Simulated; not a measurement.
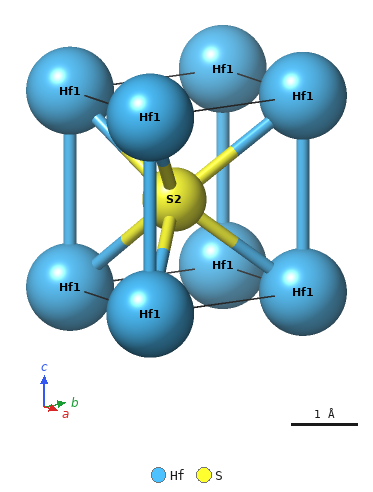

**Figure 1.** The input geometry of run A (ball-and-stick view of the cell of the calculation, seen slightly off an axis; atoms are numbered from 1 in the order of the input). Near neighbours in the crystal (not all of them lie inside the picture): Hf has 2 Hf at 3.04 Å and 6 S at 2.59 Å; S has 6 Hf at 2.59 Å.

# HfS: a failed or faulty run and its cure

System: HfS (P-6m2, 2 atoms in the cell).
Method of run A: DFT, PBE, plane waves, PAW, PAW set soft_1, no spin polarisation.

The structure derives from a Materials Project entry. The run did not end well. Text and figures count atoms from 1; the logs count them from 0 in places.

## Input file, run A
```yaml
crystal:
  lattice:
    - [3.6359, 0.0, 0.0]
    - [-1.81795, 3.1487817656, 0.0]
    - [0.0, 0.0, 3.0378]
  atoms:
    - { symbol: Hf, position: [0.0, 0.0, 0.0] }
    - { symbol: S, position: [0.6666666667, 0.3333333333, 0.5] }
basis:
  ecutwfc: 420
kpoints:
  mp_grid: { grid: [15, 15, 14] }
hamiltonian:
  xc: pbe
  pseudopotentials: { kind: paw, paw: { folder: soft_1 } }
scf:
  occupations: { method: gaussian, width: 0.15 }
  max_iter: 1
output:
  forces: true
  eigenvalues: true
  stress: true
```

Launched with:
```bash
dft run input.yaml --threads 1 --pin off --max-ram 2048MiB --backend cpu --events-out ev --progress --plain --runs-dir out
```

Hardware: 1 thread of Arm Neoverse N1, 98 GiB of memory available, shared host.

## Output, shortened to warnings, some set-up lines, iterations and results (run A)
```
Error: did not converge after 1 iterations: dr2 = 9.83e-1 (threshold 1.00e-7), under the density mixer `msr1`, which `scf.mixing.algorithm: auto` chose by the deck's other keys (type `scf.mixing.algorithm: msr1` to keep it); raise `scf.max_iter`, which need not help a stalled SCF, or adjust the mixing (`scf.mixing`) or, under a smearing, its width (`scf.occupations.width`, in either direction: …
Basis set: ecut = 420 eV, 647 PW (Γ), exchange–correlation on 50×50×48 points (8 copies of the dense FFT grid, shifted against one another)
Symmetry: 12 space group operations
k-points: 216 of 3150 (time reversal used)
Initial density: superposition of atomic densities (chi_scale 0.1, normalization cell, long waves kept (reshape's long-wave potential 0.00 eV rms))
[...]
SCF iter   1: F=—  HF=-16627.054226 eV  |F-HF|=—  |Δ(HF+E_count)|=         —  Δρ=4.78e-2  dr2=9.83e-1  ethr=3.07e-3  ⟨swp⟩=4.9  Hψ=51222  notcnv=0
preconditioner: auto → none  [metal: Δε(μ)=0.022 eV  Ē_g=17.646 eV  σ=0.150 eV  W_gap=0.08  n_scr=8 (ndim 8)  ℏωp=34.5 eV  f_vac=0.000  D(μ)=0.52/eV (n_scr^D=0)  sad-step TF]
[...]
```

**What went wrong, and how is the input to be mended?**

A setting was made wrong on purpose: too few SCF iterations. The cap is below what the field needs. The run did not converge: “did not converge after 1 iterations: dr2 = 9.83e-1 (threshold 1.00e-7), under the density mixer `msr1`, which `scf.mixing.algorithm: auto` chose by the deck's other keys (type `scf.mixing.algorithm: msr1` to keep it) …” Its last values aren't those of a finished run.

A run of the same system that converges differs from this input as follows (lines with − go, lines with + come):
```diff
-  max_iter: 1
```

## Output, shortened to warnings, some set-up lines, iterations and results (run B)
```
Basis set: ecut = 420 eV, 647 PW (Γ), exchange–correlation on 50×50×48 points (8 copies of the dense FFT grid, shifted against one another)
Symmetry: 12 space group operations
k-points: 216 of 3150 (time reversal used)
Initial density: superposition of atomic densities (chi_scale 0.1, normalization cell, long waves kept (reshape's long-wave potential 0.00 eV rms))
[...]
SCF iter   1: F=—  HF=-16627.053891 eV  |F-HF|=—  |Δ(HF+E_count)|=         —  Δρ=4.77e-2  dr2=9.81e-1  ethr=3.10e-3  ⟨swp⟩=5.7  Hψ=19657  notcnv=0
SCF iter   2: F=—  HF=-16626.850502 eV  |F-HF|=—  |Δ(HF+E_count)|=   2.03e-1  Δρ=2.48e-2  dr2=2.35e-1  ethr=3.07e-3  ⟨swp⟩=2.0  Hψ=6887  notcnv=0
SCF iter   3: F=—  HF=-16626.797561 eV  |F-HF|=—  |Δ(HF+E_count)|=   5.29e-2  Δρ=5.62e-3  dr2=8.09e-3  ethr=7.35e-4  ⟨swp⟩=2.1  Hψ=7701  notcnv=0
SCF iter   4: F=—  HF=-16626.781648 eV  |F-HF|=—  |Δ(HF+E_count)|=   1.59e-2  Δρ=2.40e-3  dr2=1.33e-3  ethr=2.53e-5  ⟨swp⟩=2.6  Hψ=9741  notcnv=0
SCF iter   5: F=—  HF=-16626.782928 eV  |F-HF|=—  |Δ(HF+E_count)|=   1.28e-3  Δρ=8.12e-4  dr2=3.38e-4  ethr=4.15e-6  ⟨swp⟩=2.0  Hψ=7801  notcnv=0
SCF iter   6: F=—  HF=-16626.782720 eV  |F-HF|=—  |Δ(HF+E_count)|=   2.07e-4  Δρ=9.91e-5  dr2=2.08e-6  ethr=1.06e-6  ⟨swp⟩=2.0  Hψ=7794  notcnv=0
SCF iter   7: F=—  HF=-16626.782724 eV  |F-HF|=—  |Δ(HF+E_count)|=   4.01e-6  Δρ=3.04e-5  dr2=1.64e-7  ethr=6.50e-9  ⟨swp⟩=2.4  Hψ=7917  notcnv=0
SCF iter   8: F=-16626.782724 eV  HF=-16626.782724 eV  |F-HF|=1.08e-9  |Δ(HF+E_count)|=   1.56e-8  Δρ=3.61e-6  dr2=3.34e-9  ethr=3.13e-10  ⟨swp⟩=6.4  Hψ=21323  notcnv=0
SCF 1 converged in 8 iterations: F = -16626.782724 eV  dr2 = 3.34e-9
SCF converged after 8 iterations
Free energy (F): -16626.782724 eV
Harris-Foulkes:  -16626.782724 eV  (|F-HF|=1.08e-9)
Internal energy: -16626.777518 eV  (E = F + TS)
E sigma→0 (E₀):  -16626.780121 eV
Entropy (-TS):   -0.005206 eV (-2.603 meV/atom)
Fermi energy:    16.878830 eV
--- Per-component energies (eV) ---
  E_band       = -9.470361
  E_kinetic    = 519.452799
  E_local      = -7038.259327  (includes V_loc(G=0)·N_el)
  E_nonlocal   = 92.872058
  E_hartree    = 3412.223483
  E_xc         = -357.562423
  E_vxc        = -340.652786  (∫ρ·V_xc dr)
  E_paw        = -8305.292019  (= ΣΔE_a)
  E_vpaw       = -67.327498  (= ΣTr[D̂ρ^β])
  E_aug_tail   = 0.000086  (compensation charges beyond the density's cutoff)
  E_ewald      = -4950.212175
  E_smearing   = -0.005206  (= −TS)
  E_closure    = 0.000000  (closes the sum)
  Σ components = -16626.782724   (vs F -16626.782724, Δ=0.00e0)
--- Forces (eV/Å), atoms counted from 1 ---
  atom   1  Hf     0.00000000     0.00000000     0.00000000
  atom   2  S     -0.00000000     0.00000000     0.00000000
  max |Σ_I F_I| component: 2.41e-16 eV/Å
--- Stress (GPa, compression-positive) ---
       -7.889243       0.000000      -0.000000
        0.000000      -7.889243      -0.000000
       -0.000000      -0.000000      28.826435
  P = ⅓ Tr σ = 4.3493 GPa (43.493 kbar)
```

## The two runs side by side

```csv
quantity,run A,run B
outcome,not converged,converged
free energy per atom (eV),–,−8313.3914
gap on the mesh (eV),–,0.00
pressure (GPa),–,4.35
volume per atom (Å³),–,17.39
largest force (eV/Å),–,0.000
SCF iterations,–,8
irreducible k-points,–,216
plane waves at Γ,–,647
wall time (shared host),15 s,28 s
```

Notes on run B: Spin–orbit coupling is left out, which matters for Hf.
